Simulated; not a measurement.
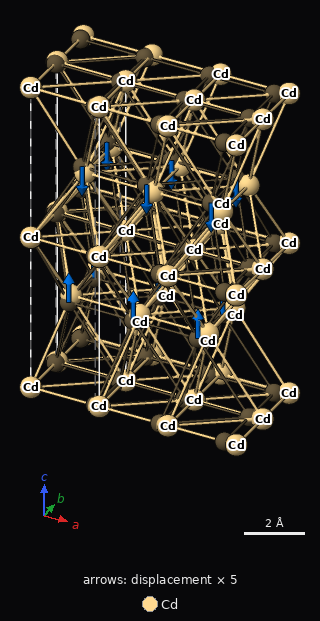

A symmetric starting cell of Cd, drawn pale, and a changed version of it, drawn solid. The blue arrows show how the atoms are displaced (without the part that the change of the cell carries along), magnified 5 times. Besides, the cell is strained by +0.2 % along c and +6.2 % across it (volume +13.0 %). Style: ball-and-stick. Shown: the cell of the calculation, repeated 3 × 2 × 1 with one cell outlined, slightly off an axis.

All numbers below come from DFT PBEsol, scalar-relativistic, plane waves, PAW. Set-up: plane-wave cutoff 420 eV; k-point mesh 15 × 15 × 4; occupations gaussian; smearing width 0.1 eV; no spin polarisation.

### Describe the displacements and the computed response.

Atoms are displaced by 0.21 Å relative to the cell. No relaxation follows. The starting cell wasn't computed here and needn't be at equilibrium, so the pressure needn't be due to the change alone. Near-neighbour distances before and after: Cd–Cd 3.161 → 3.059 to 3.403 Å, Cd–Cd 3.093 → 3.284 Å. The space group (tolerance 0.01 Å) goes from P6_3/mmc (No. 194) to P-3m1 (No. 164). The pressure is −5.0 GPa (not all of it need come from the change, since the unchanged cell can be under pressure at this level too). The principal stresses (compression positive) are −4.8 GPa along c and −5.1 GPa across it. The largest forces, 0.34 eV/Å, act on 2 Cd atoms of the calculation's cell. The forces point straight back along the displacements (cosine −1.00).

The PBEsol single point behind this (4 atoms in its input) needed 12 s on one thread (processor not recorded). Command: `dft run input.yaml --threads 1 --pin off --max-ram 1331MiB --backend cpu --events-out ev --progress --plain --runs-dir out`. The program was a development build.
